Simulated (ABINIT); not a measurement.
Single-point calculation, with input and output: MoSe₂

The run: single-point calculation of MoSe₂ (P6₃/mmc, 6 atoms in the cell). Method and program: Kohn-Sham DFT of a periodic cell, PBE, JTH PAW PBE v2.0, no spin polarisation (ABINIT 10.8.3).

The structure derives from an entry of the Crystallography Open Database.

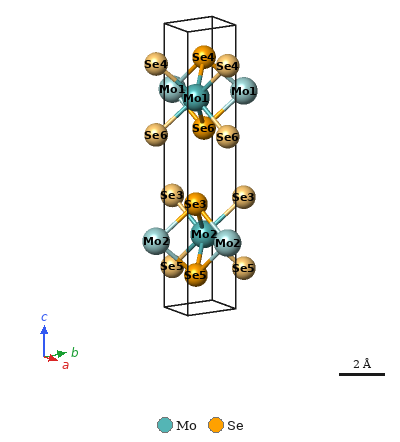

The input geometry (ball-and-stick view of the cell of the calculation, seen slightly off an axis; neighbours outside the cell are drawn fainter; atoms are numbered from 1 in the order of the input). An atom can appear more than once, as a periodic image.

**Input**
```
# Pseudopotentials
pp_dirpath "./"
pseudos "Mo.GGA_PBE-JTH.xml, Se.GGA_PBE-JTH.xml"

# Structure
acell 3*1.0
rprim
     6.2134194978     0.0000000000     0.0000000000
    -3.1067097489     5.3809791294     0.0000000000
     0.0000000000     0.0000000000    24.3774670077
ntypat 2
znucl 42 34
natom 6
typat 1 1 2 2 2 2
xred
     0.6666666667     0.3333333333     0.7500000000
     0.3333333333     0.6666666667     0.2500000000
     0.6666666667     0.3333333333     0.3750000000
     0.3333333333     0.6666666667     0.8750000000
     0.6666666667     0.3333333333     0.1250000000
     0.3333333333     0.6666666667     0.6250000000

# Plane-wave basis
ecut 408.170794 eV
pawecutdg 30.0
pawxcdev 0

# k points
kptopt 1
ngkpt 9 9 2
nshiftk 1
shiftk 0.0 0.0 0.0

# Exchange and correlation
ixc 11

# Bands and occupations
nband 32
occopt 3
tsmear 0.05 eV

# SCF cycle
nstep 100
tolvrs 1.0e-9

# Output
iomode 3
prtwf 0
prteig 0
prtebands 0
enunit 1
prtden 1
prtvha 1
prtvclmb 1
prtpot 1
```

Machine: 1 thread of Arm Neoverse V2, 24 GiB of memory available, shared host.

Launch command:
```bash
abinit run.abi > log 2>&1
```

**Log**
```
.Version 10.8.3 of ABINIT
 Symmetries : space group P6_3/m m c (#194); Bravais hP (primitive hexag.)
================================================================================
 Values of the parameters that define the memory need of the present run
     intxc =       0    ionmov =       0      iscf =      17    lmnmax =      18
     lnmax =       6     mgfft =      90  mpssoang =       3    mqgrid =    6011
     natom =       6  nloc_mem =       2    nspden =       1   nspinor =       1
    nsppol =       1      nsym =      24    n1xccc =       1    ntypat =       2
    occopt =       3   xclevel =       2
       mpw =        2296          nfft =       51840          nkpt =          24
 PAW method is used; the additional fine FFT grid is defined by:
   mgfftf=       125    nfftf =    128000
================================================================================
================================================================================

--------------------------------------------------------------------------------
------------- Echo of variables that govern the present computation ------------
--------------------------------------------------------------------------------
 -outvars: echo values of preprocessed input variables --------
            acell      1.0000000000E+00  1.0000000000E+00  1.0000000000E+00 Bohr
              amu      9.59400000E+01  7.89600000E+01
             ecut      1.50000000E+01 Hartree
           enunit           1
              ixc          11
         kptrlatt        9    0    0      0    9    0      0    0    2
          kptrlen      4.87549340E+01
            natom           6
            nband          32
            ngfft          24      24      90
          ngfftdg          32      32     125
             nkpt          24
            nstep         100
             nsym          24
           ntypat           2
           occopt           3
        pawecutdg      3.00000000E+01 Hartree
         pawxcdev           0
        prtebands           0
           prteig           0
           prtpot           1
         prtvclmb           1
           prtvha           1
            prtwf           0
            rprim      6.2134194978E+00  0.0000000000E+00  0.0000000000E+00
                      -3.1067097489E+00  5.3809791294E+00  0.0000000000E+00
                       0.0000000000E+00  0.0000000000E+00  2.4377467008E+01
          spgroup         194
           tolvrs      1.00000000E-09
           tsmear      1.83746611E-03 Hartree
            typat      1  1  2  2  2  2
           useylm           1
           xangst      1.6439999989E+00  9.4916384190E-01  9.6749999934E+00
                       4.4122226643E-17  1.8983276838E+00  3.2249999978E+00
                       1.6439999989E+00  9.4916384190E-01  4.8374999967E+00
                       4.4122226643E-17  1.8983276838E+00  1.1287499992E+01
                       1.6439999989E+00  9.4916384190E-01  1.6124999989E+00
                       4.4122226643E-17  1.8983276838E+00  8.0624999945E+00
            xcart      3.1067097489E+00  1.7936597098E+00  1.8283100256E+01
                       8.3378924420E-17  3.5873194196E+00  6.0943667519E+00
                       3.1067097489E+00  1.7936597098E+00  9.1415501279E+00
                       8.3378924420E-17  3.5873194196E+00  2.1330283632E+01
                       3.1067097489E+00  1.7936597098E+00  3.0471833760E+00
                       8.3378924420E-17  3.5873194196E+00  1.5235916880E+01
             xred      6.6666666667E-01  3.3333333333E-01  7.5000000000E-01
                       3.3333333333E-01  6.6666666667E-01  2.5000000000E-01
                       6.6666666667E-01  3.3333333333E-01  3.7500000000E-01
                       3.3333333333E-01  6.6666666667E-01  8.7500000000E-01
                       6.6666666667E-01  3.3333333333E-01  1.2500000000E-01
                       3.3333333333E-01  6.6666666667E-01  6.2500000000E-01
            znucl       42.00000   34.00000

================================================================================

 chkinp: Checking input parameters for consistency.

================================================================================
== DATASET  1 ==================================================================

--- !DatasetInfo
iteration_state: {dtset: 1, }
dimensions: {natom: 6, nkpt: 24, mband: 32, nsppol: 1, nspinor: 1, nspden: 1, mpw: 2296, }
cutoff_energies: {ecut:  15.0, pawecutdg:  30.0, }
electrons: {nelect:   5.20000000E+01, charge:   0.00000000E+00, occopt:   3.00000000E+00, tsmear:   1.83746611E-03, }
meta: {optdriver: 0, ionmov: 0, optcell: 0, iscf: 17, paral_kgb: 0, }
...

 Exchange-correlation functional for the present dataset will be:
  GGA: Perdew-Burke-Ernzerhof functional - ixc=11
  J.P.Perdew, K.Burke, M.Ernzerhof, PRL 77, 3865 (1996)

 Real(R)+Recip(G) space primitive vectors, cartesian coordinates (Bohr,Bohr^-1):
 R(1)=  6.2134195  0.0000000  0.0000000  G(1)=  0.1609420  0.0929199  0.0000000
 R(2)= -3.1067097  5.3809791  0.0000000  G(2)=  0.0000000  0.1858398  0.0000000
 R(3)=  0.0000000  0.0000000 24.3774670  G(3)=  0.0000000  0.0000000  0.0410215
 Unit cell volume ucvol=  8.1504307E+02 bohr^3
 Angles (23,13,12)=  9.00000000E+01  9.00000000E+01  1.20000000E+02 degrees

 Coarse grid specifications (used for wave-functions):

 getcut: wavevector=  0.0000  0.0000  0.0000  ngfft=  24  24  90
         ecut(hartree)=     15.000   => boxcut(ratio)=   2.11760

 Fine grid specifications (used for densities):

 getcut: wavevector=  0.0000  0.0000  0.0000  ngfft=  32  32 125
         ecut(hartree)=     30.000   => boxcut(ratio)=   2.06304

--- Pseudopotential description ------------------------------------------------
- pspini: atom type   1  psp file is ./Mo.GGA_PBE-JTH.xml
 Pseudopotential format is: paw10
 basis_size (lnmax)=  6 (lmn_size= 18), orbitals=   0   0   1   1   2   2
 Spheres core radius: rc_sph= 2.20740211
 Shapefunction is SIN type: shapef(r)=[sin(pi*r/rshp)/(pi*r/rshp)]**2
 Radius for shape functions =  1.91008465
 Compensation charge density is not taken into account in XC energy/potential

- pspini: atom type   2  psp file is ./Se.GGA_PBE-JTH.xml
 Pseudopotential format is: paw10
 basis_size (lnmax)=  4 (lmn_size=  8), orbitals=   0   0   1   1
 Spheres core radius: rc_sph= 2.21132333
 Shapefunction is BESSEL type: shapef(r,l)=aa(1,l)*jl(q(1,l)*r)+aa(2,l)*jl(q(2,l)*r)
 Radius for shape functions =  2.00656599
 Compensation charge density is not taken into account in XC energy/potential

   9.37002656E+03                                ecore*ucvol(ha*bohr**3)
--------------------------------------------------------------------------------

================================================================================

--- !BeginCycle
iteration_state: {dtset: 1, }
solver: {iscf: 17, nstep: 100, nline: 4, wfoptalg: 10, }
tolerances: {tolvrs: 1.00E-09, }
...

     iter   Etot(hartree)      deltaE(h)  residm     nres2
 ETOT  1  -175.54955251176    -1.755E+02 9.262E-01 1.231E+01
 ETOT  2  -176.16761838525    -6.181E-01 3.295E-02 4.473E+00
 ETOT  3  -176.14588327589     2.174E-02 1.095E-02 7.528E-01
 ETOT  4  -176.14438102358     1.502E-03 7.089E-03 4.981E-02
 ETOT  5  -176.14416079200     2.202E-04 3.176E-03 1.130E-02
 ETOT  6  -176.14412639296     3.440E-05 1.385E-03 2.154E-03
 ETOT  7  -176.14413266337    -6.270E-06 1.060E-03 2.170E-04
 ETOT  8  -176.14413539922    -2.736E-06 6.011E-04 2.521E-05
 ETOT  9  -176.14413615608    -7.569E-07 6.104E-04 6.982E-06
 ETOT 10  -176.14413613176     2.432E-08 3.077E-04 1.250E-07
 ETOT 11  -176.14413613457    -2.809E-09 2.660E-04 3.713E-08
 ETOT 12  -176.14413613462    -5.588E-11 1.606E-04 3.123E-09
 ETOT 13  -176.14413613469    -7.165E-11 1.010E-04 4.171E-10

 At SCF step   13       nres2   =  4.17E-10 < tolvrs=  1.00E-09 =>converged.

 Cartesian components of stress tensor (hartree/bohr^3)
  sigma(1 1)= -2.18916312E-04  sigma(3 2)=  0.00000000E+00
  sigma(2 2)= -2.18916312E-04  sigma(3 1)=  0.00000000E+00
  sigma(3 3)= -4.04274483E-04  sigma(2 1)=  0.00000000E+00

--- !ResultsGS
iteration_state: {dtset: 1, }
comment   : Summary of ground state results
lattice_vectors:
- [  6.2134195,   0.0000000,   0.0000000, ]
- [ -3.1067097,   5.3809791,   0.0000000, ]
- [  0.0000000,   0.0000000,  24.3774670, ]
lattice_lengths: [   6.21342,    6.21342,   24.37747, ]
lattice_angles: [ 90.000,  90.000, 120.000, ] # degrees, (23, 13, 12)
lattice_volume:   8.1504307E+02
convergence: {deltae: -7.165E-11, res2:  4.171E-10, residm:  1.010E-04, diffor: null, }
etotal    :  -1.76144136E+02
entropy   :   0.00000000E+00
fermie    :   1.84194283E-01
cartesian_stress_tensor: # hartree/bohr^3
- [ -2.18916312E-04,   0.00000000E+00,   0.00000000E+00, ]
- [  0.00000000E+00,  -2.18916312E-04,   0.00000000E+00, ]
- [  0.00000000E+00,   0.00000000E+00,  -4.04274483E-04, ]
pressure_GPa:   8.2585E+00
xred      :
- [  6.6667E-01,   3.3333E-01,   7.5000E-01, Mo]
- [  3.3333E-01,   6.6667E-01,   2.5000E-01, Mo]
- [  6.6667E-01,   3.3333E-01,   3.7500E-01, Se]
- [  3.3333E-01,   6.6667E-01,   8.7500E-01, Se]
- [  6.6667E-01,   3.3333E-01,   1.2500E-01, Se]
- [  3.3333E-01,   6.6667E-01,   6.2500E-01, Se]
cartesian_forces: # hartree/bohr
- [  1.80566516E-28,   2.87730349E-28,  -0.00000000E+00, ]
- [ -1.66121194E-28,  -3.12750379E-28,  -0.00000000E+00, ]
- [ -1.22785231E-28,  -8.75701062E-29,   2.21259615E-02, ]
- [  5.05586244E-29,  -3.75300455E-29,   2.21259615E-02, ]
- [  5.05586244E-29,   1.62630197E-28,  -2.21259615E-02, ]
- [  7.22266063E-30,  -1.25100152E-29,  -2.21259615E-02, ]
force_length_stats: {min:   3.39695482E-28, max:   2.21259615E-02, mean:   1.47506410E-02, }
...

 Integrated electronic density in atomic spheres:
 ------------------------------------------------
 Atom  Sphere_radius  Integrated_density
    1        2.20740         11.31888614
    2        2.20740         11.31888614
    3        2.21132          4.03915903
    4        2.21132          4.03308019
    5        2.21132          4.03308019
    6        2.21132          4.03915903

================================================================================

 ----iterations are completed or convergence reached----

 Mean square residual over all n,k,spin=   62.385E-08; max=  10.095E-05
 reduced coordinates (array xred) for    6 atoms
       0.666666666667      0.333333333333      0.750000000000
       0.333333333333      0.666666666667      0.250000000000
       0.666666666667      0.333333333333      0.375000000000
       0.333333333333      0.666666666667      0.875000000000
       0.666666666667      0.333333333333      0.125000000000
       0.333333333333      0.666666666667      0.625000000000
 rms dE/dt=  2.5426E-01; max dE/dt=  5.3937E-01; dE/dt below (all hartree)
    1      -0.000000000000     -0.000000000000      0.000000000000
    2       0.000000000000      0.000000000000      0.000000000000
    3       0.000000000000      0.000000000000     -0.539374896046
    4      -0.000000000000      0.000000000000     -0.539374896046
    5      -0.000000000000     -0.000000000000      0.539374896046
    6       0.000000000000      0.000000000000      0.539374896046

 cartesian coordinates (angstrom) at end:
    1      1.64399999889275     0.94916384189712     9.67499999344731
    2      0.00000000000000     1.89832768379425     3.22499999781577
    3      1.64399999889275     0.94916384189712     4.83749999672365
    4      0.00000000000000     1.89832768379425    11.28749999235519
    5      1.64399999889275     0.94916384189712     1.61249999890788
    6      0.00000000000000     1.89832768379425     8.06249999453942

 cartesian forces (hartree/bohr) at end:
    1      0.00000000000000     0.00000000000000    -0.00000000000000
    2     -0.00000000000000    -0.00000000000000    -0.00000000000000
    3     -0.00000000000000    -0.00000000000000     0.02212596148221
    4      0.00000000000000    -0.00000000000000     0.02212596148221
    5      0.00000000000000     0.00000000000000    -0.02212596148221
    6      0.00000000000000    -0.00000000000000    -0.02212596148221
 frms,max,avg= 1.0430278E-02 2.2125961E-02   0.000E+00  0.000E+00  0.000E+00 h/b

 cartesian forces (eV/Angstrom) at end:
    1      0.00000000000000     0.00000000000000    -0.00000000000000
    2     -0.00000000000000    -0.00000000000000    -0.00000000000000
    3     -0.00000000000000    -0.00000000000000     1.13776268508835
    4      0.00000000000000    -0.00000000000000     1.13776268508835
    5      0.00000000000000     0.00000000000000    -1.13776268508835
    6      0.00000000000000    -0.00000000000000    -1.13776268508835
 frms,max,avg= 5.3634647E-01 1.1377627E+00   0.000E+00  0.000E+00  0.000E+00 e/A
 length scales=  1.000000000000  1.000000000000  1.000000000000 bohr
              =  0.529177210544  0.529177210544  0.529177210544 angstroms
 Fermi (or HOMO) energy (eV) =   5.01218   Average Vxc (eV)= -10.73239
 Eigenvalues (   eV  ) for nkpt=  24  k points:
 kpt#   1, nband= 32, wtk=  0.00617, kpt=  0.0000  0.0000  0.0000 (reduced coord)
 -56.68900  -56.68900  -30.85832  -30.85828  -30.68606  -30.68606  -30.68606  -30.68606
 -10.47238  -10.23995   -9.36267   -8.99153   -2.05155   -1.03757    1.30212    1.68667
   1.68667    1.69886    1.69886    2.75448    2.75448    2.79367    2.79367    3.54170
   3.73374    4.62978    7.03369    7.03400    7.08197    7.08534    7.31065    7.35064
 prteigrs : prtvol=0 or 1, do not print more k-points.

--- !EnergyTerms
iteration_state     : {dtset: 1, }
comment             : Components of total free energy in Hartree
kinetic             :  3.32842726767302E+01
hartree             :  5.98510830600954E+01
xc                  : -3.31361592064407E+01
Ewald energy        : -1.13465167475766E+02
psp_core            :  1.14963575178382E+01
local_psp           : -1.64850438894984E+02
PAW spherical_terms :  3.06759183556224E+01
internal            : -1.76144133966905E+02
'-kT*entropy'       : -2.34516289475719E-07
total_energy        : -1.76144134201421E+02
total_energy_eV     : -4.79312607071878E+03
...

--- !EnergyTermsDC
iteration_state     : {dtset: 1, }
comment             : '"Double-counting" decomposition of free energy'
band_energy         : -2.32138424138003E+01
Ewald energy        : -1.13465167475766E+02
psp_core            :  1.14963575178382E+01
xc_dc               : -6.83735229735415E+01
PAW spherical_terms :  1.74120394450912E+01
internal            : -1.76144135900178E+02
'-kT*entropy'       : -2.34516289475719E-07
total_energy_dc     : -1.76144136134695E+02
total_energy_dc_eV  : -4.79312612332583E+03
...

--- !EnergyTermsWithPAWCore
iteration_state     : {dtset: 1, }
comment             : 'Components of total free energy, including PAW core contributions'
Total energy        : -1.78185488066563E+04
Total energy DC     : -1.78185488085896E+04
Total energy (eV)   : -4.84867413920789E+05
Total energy DC (eV): -4.84867413973396E+05
...

 Cartesian components of stress tensor (hartree/bohr^3)
  sigma(1 1)= -2.18916312E-04  sigma(3 2)=  0.00000000E+00
  sigma(2 2)= -2.18916312E-04  sigma(3 1)=  0.00000000E+00
  sigma(3 3)= -4.04274483E-04  sigma(2 1)=  0.00000000E+00

-Cartesian components of stress tensor (GPa)         [Pressure=  8.2585E+00 GPa]
- sigma(1 1)= -6.44074027E+00  sigma(3 2)=  0.00000000E+00
- sigma(2 2)= -6.44074026E+00  sigma(3 1)=  0.00000000E+00
- sigma(3 3)= -1.18941659E+01  sigma(2 1)=  0.00000000E+00

== END DATASET(S) ==============================================================
================================================================================

 -outvars: echo values of variables after computation  --------
            acell      1.0000000000E+00  1.0000000000E+00  1.0000000000E+00 Bohr
           etotal     -1.7614413613E+02
            fcart      1.8056651576E-28  2.8773034908E-28 -0.0000000000E+00
                      -1.6612119450E-28 -3.1275037944E-28 -0.0000000000E+00
                      -1.2278523071E-28 -8.7570106243E-29  2.2125961482E-02
                       5.0558624412E-29 -3.7530045533E-29  2.2125961482E-02
                       5.0558624412E-29  1.6263019731E-28 -2.2125961482E-02
                       7.2226606302E-30 -1.2510015178E-29 -2.2125961482E-02
            rprim      6.2134194978E+00  0.0000000000E+00  0.0000000000E+00
                      -3.1067097489E+00  5.3809791294E+00  0.0000000000E+00
                       0.0000000000E+00  0.0000000000E+00  2.4377467008E+01
           strten     -2.1891631211E-04 -2.1891631178E-04 -4.0427448295E-04
                       0.0000000000E+00  0.0000000000E+00  0.0000000000E+00
           xangst      1.6439999989E+00  9.4916384190E-01  9.6749999934E+00
                       4.4122226643E-17  1.8983276838E+00  3.2249999978E+00
                       1.6439999989E+00  9.4916384190E-01  4.8374999967E+00
                       4.4122226643E-17  1.8983276838E+00  1.1287499992E+01
                       1.6439999989E+00  9.4916384190E-01  1.6124999989E+00
                       4.4122226643E-17  1.8983276838E+00  8.0624999945E+00
             xred      6.6666666667E-01  3.3333333333E-01  7.5000000000E-01
                       3.3333333333E-01  6.6666666667E-01  2.5000000000E-01
                       6.6666666667E-01  3.3333333333E-01  3.7500000000E-01
                       3.3333333333E-01  6.6666666667E-01  8.7500000000E-01
                       6.6666666667E-01  3.3333333333E-01  1.2500000000E-01
                       3.3333333333E-01  6.6666666667E-01  6.2500000000E-01
 Calculation completed.
```

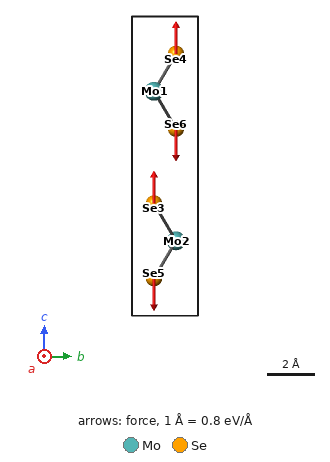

Forces on the atoms as red arrows (ball-and-stick view of the cell of the calculation, along the a axis; atoms are numbered from 1 in the order of the input). The largest act on all 4 Se atoms (1.14 eV/Å). The geometry is not a stationary point of this energy.

**Summary**

| quantity | value |
| --- | --- |
| outcome | converged |
| space group (tolerance 0.01 Å) | P6₃/mmc (194) |
| electrons treated | 52 |
| free energy | −4793.1261 eV |
| Fermi energy | 5.012 eV |
| gap on the k-point mesh | 0.89 eV |
| pressure | 8.26 GPa |
| largest force (length of the vector) | 1.138 eV/Å |
| wall time | 81 s |
| peak memory | 0.19 GiB |
